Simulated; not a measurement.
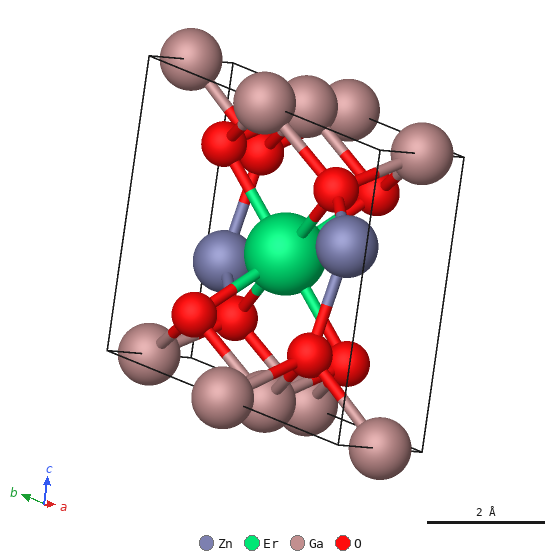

A ball-and-stick rendering, viewed from a general direction. The wireframe shows the supercell. The host is ZnGa₂O₄, in a cell of 14 sites, and the cell carries a charge of -1.

Question: What defect is present?

Answer: Erbium on a gallium site (a substitutional impurity). It is bonded to six O in a distorted octahedral arrangement at about 2.2 Å.

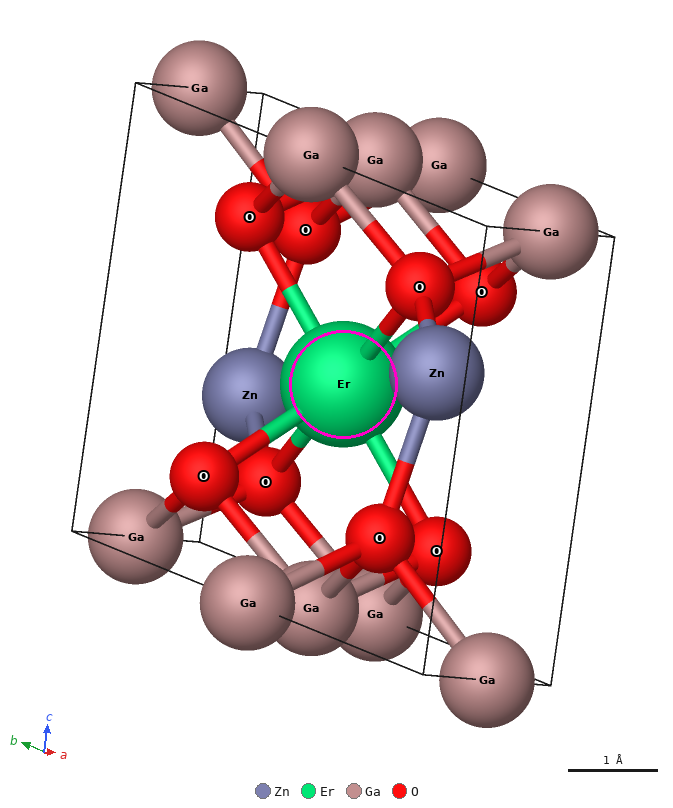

The same cell with a ring at the defect's site.

The atoms were relaxed in the host's cell with DFT PBEsol+U, scalar-relativistic, plane waves, PAW.

The PBEsol+U relaxation behind this (14 atoms in its input) needed 11 s on 8 threads of Arm Neoverse V2, with a peak memory of 0.83 GiB. The machine was shared, so the time is rough. The program was a development build.
